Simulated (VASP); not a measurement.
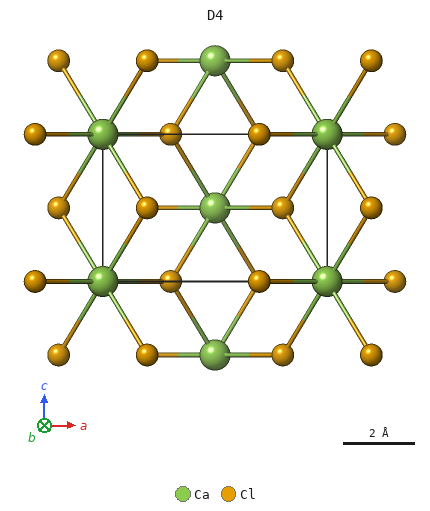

Solid CaCl2 (set up in P4_2/mnm), relaxed (cell and atoms) with several dispersion corrections. The picture shows the result with D4. The picture is a ball-and-stick view of the cell of the calculation, seen along the b axis.

Computed with VASP 6.6.1: BLYP, VASP PAW PBE potentials, recommended. Set-up: plane-wave cutoff 600 eV; k-point mesh 3 × 3 × 5; occupations fermi-dirac; smearing width 0.05 eV; no spin polarisation.

| dispersion correction | volume (Å³/atom) | a (Å) | c (Å) |
| --- | --- | --- | --- |
| D4 | 28.280 | 6.371 | 4.181 |
| none | 30.279 | 6.547 | 4.239 |
| D3(BJ) | ? | ? | ? |
| D3 | 28.376 | 6.360 | 4.209 |

Q: One row is withheld. What does the calculation give there?

A: With D3(BJ) the volume is the smallest of the series, below D4 (28.280). The calculation gives 27.808 Å³/atom (a = 6.327 Å, c = 4.168 Å). In order of volume: D3(BJ) < D4 < D3 < none; the spread is 8.9 %.

Timing: 4 timed runs behind this (inputs of 6 atoms) needed 3.9 to 4.4 min of wall time each, on one MPI rank of Intel Xeon Platinum 8488C (Sapphire Rapids). The hosts were shared with other jobs.
